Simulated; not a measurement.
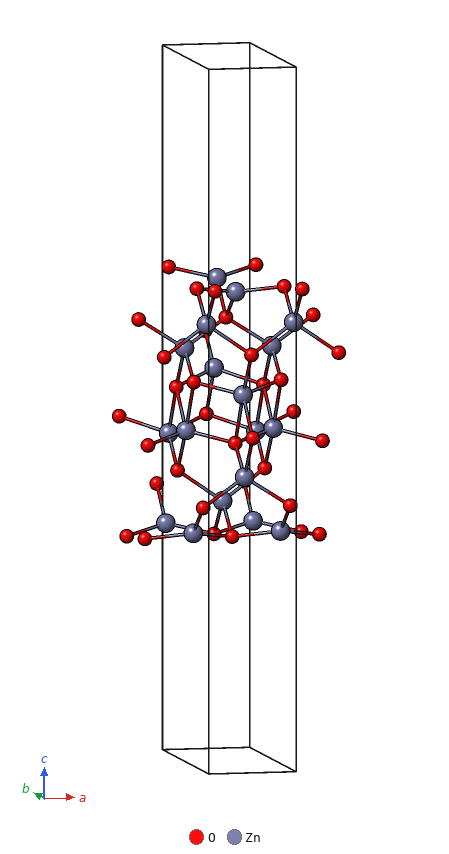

Drawn in the ball-and-stick manner and seen from the side at a slight tilt. Lines trace the edges of the simulation cell. A few atoms beyond the faces are included.

ZnO, a = 3.23 Å, b = 7.65 Å, c = 25.63 Å, α = 90.00°, β = 90.00°, γ = 90.00°.

The numbers come from DFT PBEsol, scalar-relativistic, plane waves, PAW, using cutoff 420 eV, an 8×4×1 k-point grid, Gaussian smearing of 0.05 eV, no spin polarisation.

### Is it conducting or gapped at this level?

A semiconductor at this level, with a gap of 1.00 eV on the k-mesh (the true edges may lie between mesh points, so the gap can be somewhat smaller).

Provenance: a structure based on an entry of the Crystallography Open Database, from which, or from its relaxed cell, a slab was cut. The atoms were relaxed in a fixed cell with DFT PBEsol, scalar-relativistic, plane waves, PAW.

Time and hardware: the PBEsol relaxation behind this (24 atoms in its input) took 22 min on 4 threads of Arm Neoverse V2, with a peak memory of 2.4 GiB. The host was shared, and the program was a development build.
